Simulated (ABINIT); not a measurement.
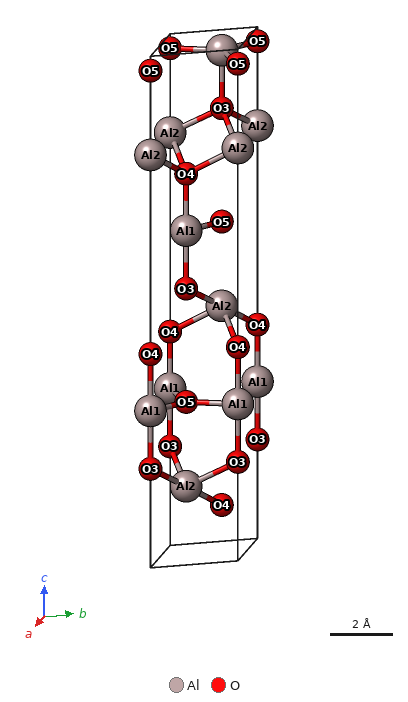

Figure 1. The input geometry (ball-and-stick view of the cell 3 times as large as that of the calculation, set on its symmetry axes, seen slightly off an axis; atoms are numbered from 1 in the order of the input). An atom can appear more than once, as a periodic image. Near neighbours in the periodic cell (some may lie outside the picture): Al has 5 O at 1.73 to 1.96 Å; Al has 6 O at 1.96 to 1.98 Å; O has 4 Al at 1.92 to 1.98 Å; O has 3 Al at 1.73 Å.

# Al₂O₃: band-structure run (part 1 of 3)

System: Al₂O₃ (R3m, 5 atoms in the cell).
Method: Kohn-Sham DFT of a periodic cell, PBEsol, JTH PAW PBE v2.0, no spin polarisation (ABINIT 10.8.3).

The structure derives from a Materials Project entry.

**What the program printed**
```
.Version 10.8.3 of ABINIT
 DATASET    1 : space group R3 m (#160); Bravais hR (rhombohedral)
================================================================================
 Values of the parameters that define the memory need for DATASET  1.
     intxc =       0    ionmov =       0      iscf =      17    lmnmax =       8
     lnmax =       4     mgfft =      50  mpssoang =       2    mqgrid =    3001
     natom =       5  nloc_mem =       2    nspden =       1   nspinor =       1
    nsppol =       1      nsym =       6    n1xccc =       1    ntypat =       2
    occopt =       3   xclevel =       2
       mpw =        1618          nfft =      125000          nkpt =         116
 PAW method is used; the additional fine FFT grid is defined by:
   mgfftf=        72    nfftf =    373248
================================================================================
================================================================================

 DATASET    2 : space group R3 m (#160); Bravais hR (rhombohedral)
================================================================================
 Values of the parameters that define the memory need for DATASET  2.
     intxc =       0    ionmov =       0      iscf =      -2    lmnmax =       8
     lnmax =       4     mgfft =      50  mpssoang =       2    mqgrid =    3001
     natom =       5  nloc_mem =       2    nspden =       1   nspinor =       1
    nsppol =       1      nsym =       6    n1xccc =       1    ntypat =       2
    occopt =       3   xclevel =       2
       mpw =        1614          nfft =      125000          nkpt =          14
 PAW method is used; the additional fine FFT grid is defined by:
   mgfftf=        72    nfftf =    373248
================================================================================
================================================================================

--------------------------------------------------------------------------------
------------- Echo of variables that govern the present computation ------------
--------------------------------------------------------------------------------
 -outvars: echo values of preprocessed input variables --------
            acell      1.1378970099E+01  1.1378970099E+01  1.1378970099E+01 Bohr
              amu      2.69815390E+01  1.59994000E+01
             ecut      2.30000000E+01 Hartree
           enunit           1
           getden1          0
           getden2          1
             iscf1         17
             iscf2         -2
                       outvar_i_n : Printing only first  50 k-points.
              ixc     -116133
           jdtset        1    2
                       outvar_i_n : Printing only first  50 k-points.
           kptopt1          1
           kptopt2         -2
         kptrlatt       10    0    0      0   10    0      0    0   10
          kptrlen1     5.67236539E+01
          kptrlen2     3.00000000E+01
            natom           5
            nband1         16
            nband2         22
           nbdbuf1          0
           nbdbuf2          4
           ndtset           2
           ndivsm1          0
           ndivsm2          5
            ngfft          50      50      50
          ngfftdg          72      72      72
             nkpt1        116
             nkpt2         14
            nstep         100
             nsym           6
           ntypat           2
                       prtocc : prtvol=0, do not print more k-points.
           occopt           3
        pawecutdg      4.50000000E+01 Hartree
         pawxcdev           0
        prtebands           0
           prteig1          0
           prteig2          1
            prtwf           0
            rprim      2.4924775020E-01  1.4390325570E-01  9.5768857780E-01
                      -2.4924775020E-01  1.4390325570E-01  9.5768857780E-01
                       0.0000000000E+00 -2.8780651130E-01  9.5768857780E-01
           shiftk1     0.00000000E+00  0.00000000E+00  0.00000000E+00
           shiftk2     5.00000000E-01  5.00000000E-01  5.00000000E-01
          spgroup         160
           tolvrs1     1.00000000E-09
           tolvrs2     0.00000000E+00
           tolwfr1     0.00000000E+00
           tolwfr2     1.00000000E-11
           tsmear      1.83746611E-03 Hartree
            typat      1  1  2  2  2
           useylm           1
                       outvars : Printing only first  50 k-points.
           xangst     -6.5577728062E-19  1.8470295880E-10  5.3066386076E+00
                       9.6810185981E-17  4.8597120833E-10  1.3962274214E+01
                       1.0818841823E-17  1.1651272282E-10  3.3474875616E+00
                      -8.4256001402E-17  2.5162363805E-10  7.2293116137E+00
                      -1.7213304081E-16  5.8518507480E-10  1.6812751551E+01
            xcart     -1.2392394600E-18  3.4903800677E-10  1.0028093618E+01
                       1.8294473770E-16  9.1835248882E-10  2.6384874360E+01
                       2.0444648044E-17  2.2017713631E-10  6.3258347013E+00
                      -1.5922076711E-16  4.7549976271E-10  1.3661419029E+01
                      -3.2528430434E-16  1.1058395243E-09  3.1771495855E+01
             xred      3.0673961000E-01  3.0673961000E-01  3.0673961000E-01
                       8.0706128000E-01  8.0706128000E-01  8.0706128000E-01
                       1.9349481000E-01  1.9349481000E-01  1.9349481000E-01
                       4.1787587000E-01  4.1787587000E-01  4.1787587000E-01
                       9.7182741000E-01  9.7182741000E-01  9.7182741000E-01
            znucl       13.00000    8.00000

================================================================================

 chkinp: Checking input parameters for consistency, jdtset=   1.

 chkinp: Checking input parameters for consistency, jdtset=   2.

================================================================================
== DATASET  1 ==================================================================

--- !DatasetInfo
iteration_state: {dtset: 1, }
dimensions: {natom: 5, nkpt: 116, mband: 16, nsppol: 1, nspinor: 1, nspden: 1, mpw: 1618, }
cutoff_energies: {ecut:  23.0, pawecutdg:  45.0, }
electrons: {nelect:   2.40000000E+01, charge:   0.00000000E+00, occopt:   3.00000000E+00, tsmear:   1.83746611E-03, }
meta: {optdriver: 0, ionmov: 0, optcell: 0, iscf: 17, paral_kgb: 0, }
...

 Real(R)+Recip(G) space primitive vectors, cartesian coordinates (Bohr,Bohr^-1):
 R(1)=  2.8361827  1.6374708 10.8975097  G(1)=  0.1762933  0.1017830  0.0305880
 R(2)= -2.8361827  1.6374708 10.8975097  G(2)= -0.1762933  0.1017830  0.0305880
 R(3)=  0.0000000 -3.2749417 10.8975097  G(3)=  0.0000000 -0.2035660  0.0305880
 Unit cell volume ucvol=  3.0365909E+02 bohr^3
 Angles (23,13,12)=  2.88660048E+01  2.88660048E+01  2.88660048E+01 degrees

 Coarse grid specifications (used for wave-functions):

 getcut: wavevector=  0.0000  0.0000  0.0000  ngfft=  50  50  50
         ecut(hartree)=     23.000   => boxcut(ratio)=   2.03545

 Fine grid specifications (used for densities):

 getcut: wavevector=  0.0000  0.0000  0.0000  ngfft=  72  72  72
         ecut(hartree)=     45.000   => boxcut(ratio)=   2.09642

--- Pseudopotential description ------------------------------------------------
- pspini: atom type   1  psp file is ./Al.GGA_PBE-JTH.xml
 Pseudopotential format is: paw10
 basis_size (lnmax)=  4 (lmn_size=  8), orbitals=   0   0   1   1
 Spheres core radius: rc_sph= 1.90363307
 Shapefunction is SIN type: shapef(r)=[sin(pi*r/rshp)/(pi*r/rshp)]**2
 Radius for shape functions =  1.60786206
 Compensation charge density is not taken into account in XC energy/potential

- pspini: atom type   2  psp file is ./O.GGA_PBE-JTH.xml
 Pseudopotential format is: paw10
 basis_size (lnmax)=  4 (lmn_size=  8), orbitals=   0   0   1   1
 Spheres core radius: rc_sph= 1.41465230
 Shapefunction is SIN type: shapef(r)=[sin(pi*r/rshp)/(pi*r/rshp)]**2
 Radius for shape functions =  1.20231231
 Compensation charge density is not taken into account in XC energy/potential

   1.55314922E+02                                ecore*ucvol(ha*bohr**3)
--------------------------------------------------------------------------------

================================================================================

--- !BeginCycle
iteration_state: {dtset: 1, }
solver: {iscf: 17, nstep: 100, nline: 4, wfoptalg: 10, }
tolerances: {tolvrs: 1.00E-09, }
...

     iter   Etot(hartree)      deltaE(h)  residm     nres2
 ETOT  1  -52.909785106962    -5.291E+01 1.566E-01 2.234E+02
 ETOT  2  -52.824640207814     8.514E-02 1.037E-02 7.365E+01
 ETOT  3  -52.806618411366     1.802E-02 4.087E-03 5.611E+00
 ETOT  4  -52.806080637459     5.378E-04 2.100E-03 1.178E-01
 ETOT  5  -52.806066128233     1.451E-05 1.003E-03 1.957E-02
 ETOT  6  -52.806072510780    -6.383E-06 7.151E-04 6.789E-03
 ETOT  7  -52.806069836974     2.674E-06 4.127E-04 3.520E-04
 ETOT  8  -52.806069677155     1.598E-07 5.076E-04 9.651E-05
 ETOT  9  -52.806069506501     1.707E-07 2.099E-04 7.974E-06
 ETOT 10  -52.806069503798     2.703E-09 2.144E-04 1.289E-06
 ETOT 11  -52.806069501606     2.193E-09 1.487E-04 6.167E-07
 ETOT 12  -52.806069501315     2.908E-10 1.422E-04 1.940E-07
 ETOT 13  -52.806069501223     9.143E-11 1.304E-04 1.813E-08
 ETOT 14  -52.806069501220     3.816E-12 1.092E-04 3.429E-09
 ETOT 15  -52.806069501219     2.771E-13 9.309E-05 7.645E-10

 At SCF step   15       nres2   =  7.65E-10 < tolvrs=  1.00E-09 =>converged.

 Cartesian components of stress tensor (hartree/bohr^3)
  sigma(1 1)= -1.56608510E-04  sigma(3 2)= -5.31759500E-14
  sigma(2 2)= -1.56608510E-04  sigma(3 1)=  0.00000000E+00
  sigma(3 3)= -6.62810207E-05  sigma(2 1)=  0.00000000E+00

--- !ResultsGS
iteration_state: {dtset: 1, }
comment   : Summary of ground state results
lattice_vectors:
- [  2.8361827,   1.6374708,  10.8975097, ]
- [ -2.8361827,   1.6374708,  10.8975097, ]
- [  0.0000000,  -3.2749417,  10.8975097, ]
lattice_lengths: [  11.37897,   11.37897,   11.37897, ]
lattice_angles: [ 28.866,  28.866,  28.866, ] # degrees, (23, 13, 12)
lattice_volume:   3.0365909E+02
convergence: {deltae:  2.771E-13, res2:  7.645E-10, residm:  9.309E-05, diffor: null, }
etotal    :  -5.28060695E+01
entropy   :   0.00000000E+00
fermie    :   3.68487373E-01
cartesian_stress_tensor: # hartree/bohr^3
- [ -1.56608510E-04,   0.00000000E+00,   0.00000000E+00, ]
- [  0.00000000E+00,  -1.56608510E-04,  -5.31759500E-14, ]
- [  0.00000000E+00,  -5.31759500E-14,  -6.62810207E-05, ]
pressure_GPa:   3.7217E+00
xred      :
- [  3.0674E-01,   3.0674E-01,   3.0674E-01, Al]
- [  8.0706E-01,   8.0706E-01,   8.0706E-01, Al]
- [  1.9349E-01,   1.9349E-01,   1.9349E-01,  O]
- [  4.1788E-01,   4.1788E-01,   4.1788E-01,  O]
- [  9.7183E-01,   9.7183E-01,   9.7183E-01,  O]
cartesian_forces: # hartree/bohr
- [ -1.13293074E-20,   3.89661827E-20,  -9.49234218E-05, ]
- [ -3.60646864E-20,   7.01828663E-20,  -4.83212838E-04, ]
- [ -1.48231910E-21,  -6.55373987E-19,   1.44075669E-03, ]
- [ -8.24341918E-20,   4.28346661E-19,  -5.37453781E-04, ]
- [  1.31310505E-19,   1.17878276E-19,  -3.25166652E-04, ]
force_length_stats: {min:   9.49234218E-05, max:   1.44075669E-03, mean:   5.76302677E-04, }
...

 Integrated electronic density in atomic spheres:
 ------------------------------------------------
 Atom  Sphere_radius  Integrated_density
    1        1.90363          1.01091959
    2        1.90363          0.76308817
    3        1.41465          4.62151756
    4        1.41465          4.61681340
    5        1.41465          4.73941854

================================================================================

 ----iterations are completed or convergence reached----

 Mean square residual over all n,k,spin=   80.243E-09; max=  93.093E-06
 reduced coordinates (array xred) for    5 atoms
       0.306739610000      0.306739610000      0.306739610000
       0.807061280000      0.807061280000      0.807061280000
       0.193494810000      0.193494810000      0.193494810000
       0.417875870000      0.417875870000      0.417875870000
       0.971827410000      0.971827410000      0.971827410000
 rms dE/dt=  8.0271E-03; max dE/dt=  5.8912E-03; dE/dt below (all hartree)
    1       0.001068713862      0.001068713862      0.001068713862
    2       0.005300101542      0.005300101542      0.005300101542
    3      -0.015666375065     -0.015666375065     -0.015666375065
    4       0.005891192737      0.005891192737      0.005891192737
    5       0.003577791689      0.003577791689      0.003577791689

 cartesian coordinates (angstrom) at end:
    1     -0.00000000000000     0.00000000018470     5.30663860764795
    2      0.00000000000000     0.00000000048597    13.96227421422937
    3      0.00000000000000     0.00000000011651     3.34748756160153
    4     -0.00000000000000     0.00000000025162     7.22931161367284
    5     -0.00000000000000     0.00000000058519    16.81275155131258

 cartesian forces (hartree/bohr) at end:
    1     -0.00000000000000     0.00000000000000    -0.00009492342183
    2     -0.00000000000000     0.00000000000000    -0.00048321283838
    3     -0.00000000000000    -0.00000000000000     0.00144075669245
    4     -0.00000000000000     0.00000000000000    -0.00053745378072
    5      0.00000000000000     0.00000000000000    -0.00032516665152
 frms,max,avg= 4.2527441E-04 1.4407567E-03   0.000E+00  0.000E+00 -3.146E-06 h/b

 cartesian forces (eV/Angstrom) at end:
    1     -0.00000000000000     0.00000000000000    -0.00488115860597
    2     -0.00000000000000     0.00000000000000    -0.02484780319740
    3     -0.00000000000000    -0.00000000000000     0.07408668790654
    4     -0.00000000000000     0.00000000000000    -0.02763698459638
    5      0.00000000000000     0.00000000000000    -0.01672074150680
 frms,max,avg= 2.1868489E-02 7.4086688E-02   0.000E+00  0.000E+00 -1.618E-04 e/A
 length scales= 11.378970098901 11.378970098901 11.378970098901 bohr
              =  6.021491655800  6.021491655800  6.021491655800 angstroms
 Fermi (or HOMO) energy (eV) =  10.02705   Average Vxc (eV)= -11.28482
 Eigenvalues (   eV  ) for nkpt= 116  k points:
 kpt#   1, nband= 16, wtk=  0.00100, kpt=  0.0000  0.0000  0.0000 (reduced coord)
 -12.65246  -10.86733   -9.71419    2.08746    2.63738    3.28524    3.28524    5.23869
   5.23869    6.13388    6.13388    7.16061   11.32435   14.70746   14.89023   19.51771
 prteigrs : prtvol=0 or 1, do not print more k-points.

--- !EnergyTerms
iteration_state     : {dtset: 1, }
comment             : Components of total free energy in Hartree
kinetic             :  2.51936807650548E+01
hartree             :  1.39633416667679E+01
xc                  : -1.11257276063176E+01
Ewald energy        : -4.29581655040798E+01
psp_core            :  5.11477920122557E-01
local_psp           : -4.29188882933090E+01
PAW spherical_terms :  4.52820978134518E+00
internal            : -5.28060712704160E+01
'-kT*entropy'       :  1.25185631881620E-15
total_energy        : -5.28060712704160E+01
total_energy_eV     : -1.43692640147209E+03
...

--- !EnergyTermsDC
iteration_state     : {dtset: 1, }
comment             : '"Double-counting" decomposition of free energy'
band_energy         :  1.17654693775279E-01
Ewald energy        : -4.29581655040798E+01
psp_core            :  5.11477920122557E-01
xc_dc               : -1.11245227965545E+01
PAW spherical_terms :  6.47486185517028E-01
internal            : -5.28060695012194E+01
'-kT*entropy'       :  1.25185631881620E-15
total_energy_dc     : -5.28060695012194E+01
total_energy_dc_eV  : -1.43692635332980E+03
...

--- !EnergyTermsWithPAWCore
iteration_state     : {dtset: 1, }
comment             : 'Components of total free energy, including PAW core contributions'
Total energy        : -7.10055696497858E+02
Total energy DC     : -7.10055694728661E+02
Total energy (eV)   : -1.93215998135623E+04
Total energy DC (eV): -1.93215997654200E+04
...

 Cartesian components of stress tensor (hartree/bohr^3)
  sigma(1 1)= -1.56608510E-04  sigma(3 2)= -5.31759500E-14
  sigma(2 2)= -1.56608510E-04  sigma(3 1)=  0.00000000E+00
  sigma(3 3)= -6.62810207E-05  sigma(2 1)=  0.00000000E+00

-Cartesian components of stress tensor (GPa)         [Pressure=  3.7217E+00 GPa]
- sigma(1 1)= -4.60758143E+00  sigma(3 2)= -1.56449046E-09
- sigma(2 2)= -4.60758143E+00  sigma(3 1)=  0.00000000E+00
- sigma(3 3)= -1.95005496E+00  sigma(2 1)=  0.00000000E+00

================================================================================
== DATASET  2 ==================================================================
```

A run of the PBEsol band structure behind this (5 atoms in its input) needed 3.1 min on one thread of AMD EPYC 9R45 (Zen 5). Command: `abinit run.abi > log 2>&1`. The host was shared with other jobs, which can slow a run.
